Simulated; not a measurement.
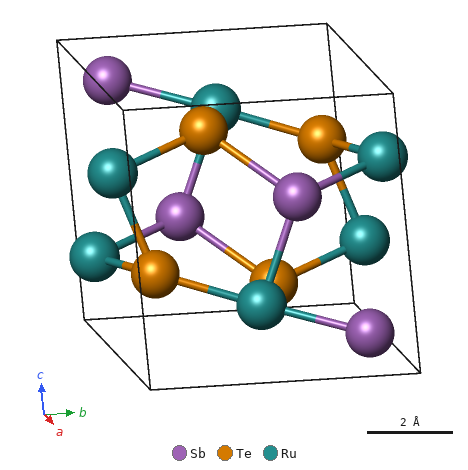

The crystal in a ball-and-stick representation, seen slightly off an axis. The parallelepiped is the conventional unit cell.

The box has a = 6.690 Å, b = 6.598 Å, c = 6.752 Å, α = 90.00°, β = 114.21°, γ = 90.00°.

Contacts drawn as bonds: Ru–Sb up to 3.39 Å, Ru–Te up to 3.29 Å, Sb–Te up to 3.21 Å (cut-off distances).

**What ratio of elements does the structure have?**

SbTeRu. The cell holds 4 Sb, 4 Te, 4 Ru, counting shared atoms by their share.

**Which of the 230 space groups is it?**

P2_1/c (No. 14), with Sb on 4e, Te on 4e and Ru on 4e.

**How do the bonded atoms link up through the crystal?**

The bonds build a three-dimensional framework.

The structure was taken from a structure listed in the Materials Project. Earlier steps of the study may have refined or changed the cell and positions. An electronic-structure calculation with the program was run on it.

The run behind this (12 atoms in its input) took 1.8 min (wall time) on 4 threads (processor not recorded). The program was a development build.
